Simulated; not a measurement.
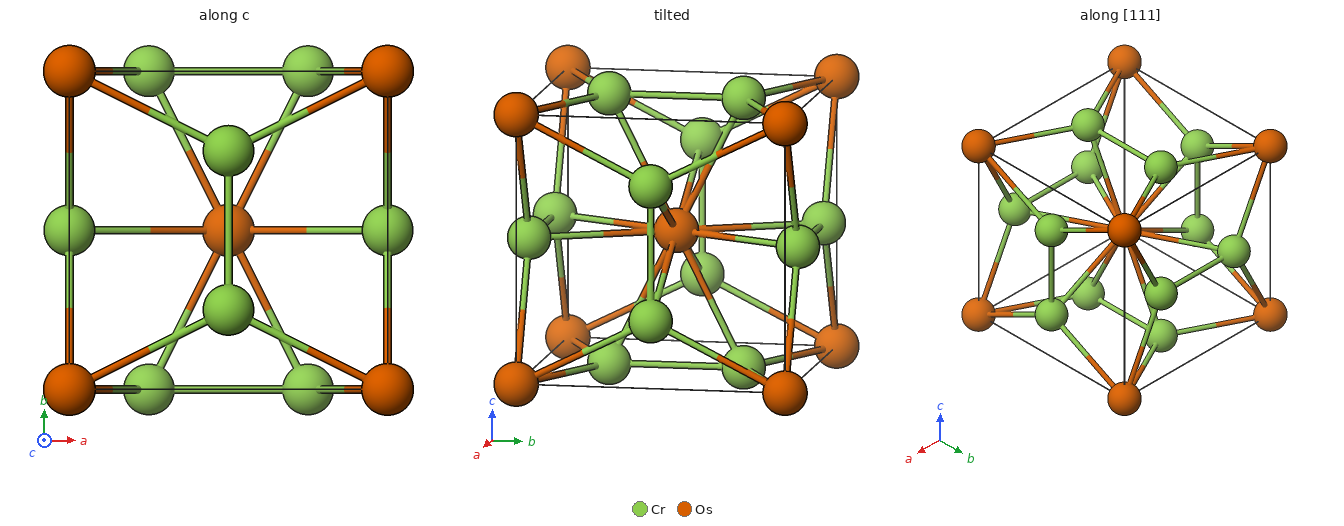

Crystal structure, ball-and-stick style, seen along the c axis, slightly off an axis and along [111]. The wireframe shows the conventional unit cell.

Bond cut-offs: Cr–Cr up to 2.62 Å, Cr–Os up to 2.93 Å (cut-off distances).

Question: Read off the composition.

Answer: Cr₃Os. The cell holds 6 Cr, 2 Os, counting shared atoms by their share.

Question: Give the crystal system and centring.

Answer: Primitive cubic.

Question: What is the name of this structure type?

Answer: Cr₃Si (A15) type.

Origin of the cell: a structure as deposited in the Crystallography Open Database. Earlier steps of the study may have refined or changed the cell and positions. An electronic-structure calculation with the program was run on it.

At this level of theory the cell isn't at rest (stretched, at -6 GPa), so its distances can differ from those at equilibrium, the more so the softer the solid.

Time and hardware: the PBE single point behind this (8 atoms in its input) took 23 s on one thread of Intel Xeon Platinum 8259CL (Skylake/Cascade Lake), with a peak memory of 0.52 GiB. The host was shared, so the time is rough. The program was a development build.
